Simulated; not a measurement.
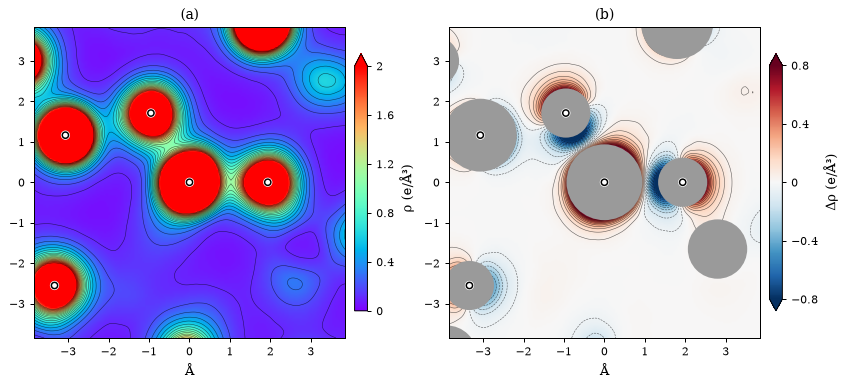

A point defect in Al2InN3, in a 48-site supercell (relaxed): (a) valence pseudo-density and (b) its difference from the perfect crystal, on a plane through the defect site (centre) and two of its neighbours; periodic copies of the defect may show near the edges. Circles mark nuclei; grey discs cover the cores in (b).

Host space group Cmc2_1; k mesh 2×2×2, Gaussian smearing of 0.05 eV; spin-polarised. The host cell comes from a database of computed structures, not from a measurement. Periodic copies of the defect are only 7.7 Å apart, so its states may overlap. The defect started at one place with small seeded moments; other sites and spin states weren't tried.

The calculation used DFT PBE, scalar-relativistic, plane waves, PAW.

Q: Which defect is it: Re on an aluminium site, an indium vacancy or interstitial H?

A: Re on an aluminium site: the site holds an atom whose density differs from that of its host twins. Counted by group (filled d shells left out), the cell holds 4 valence electrons more than the perfect one, and a moment of 0.3 μB.

Run times: 3.3 min (neutral defect) and 9.3 s (perfect supercell), on 4 threads of Arm Neoverse V2, on a shared host.
